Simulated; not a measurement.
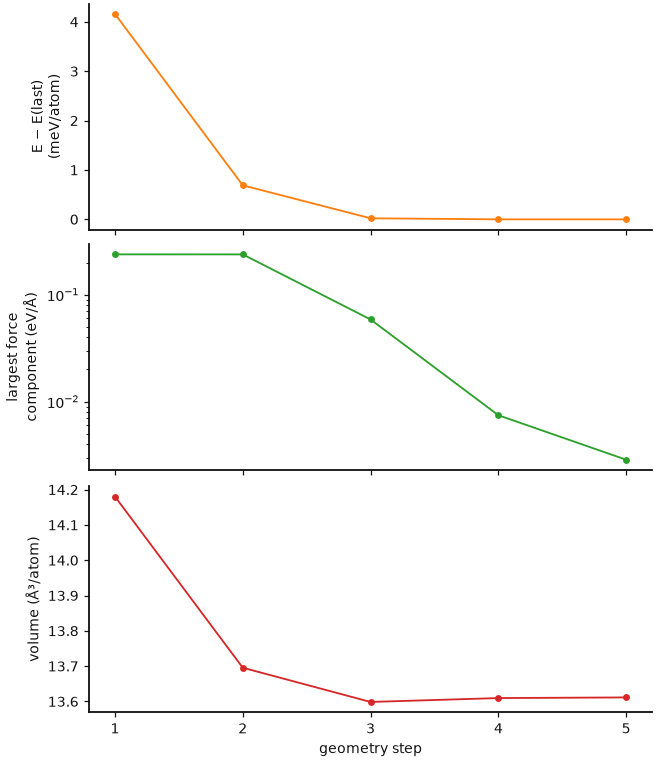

History of a geometry optimisation. The run: CsBe$_{2}$BO$_{3}$F$_{2}$ (R32, 9 atoms in the cell), by DFT, r2SCAN, plane waves, PAW; cutoff 500 eV, 6×6×6 k-mesh, Fermi–Dirac smearing of 0.02 eV. Atoms and cell relax. A closing SCF on a freshly chosen basis isn't drawn.

The optimisation met its thresholds at geometry 5, counting the start as the first. The energy fell by about 4.2 meV/atom from the first step to the last. The largest force component goes from about 0.24 eV/Å at the start to 2.9 × 10⁻³ eV/Å at the end. The volume shrinks from 14.18 to 13.61 Å³ per atom (−4.0 %).

Time and hardware: the r2SCAN relaxation behind this took 90 s of wall time on 2 threads of AMD EPYC 7R13 (Zen 3). Shared host; development build.
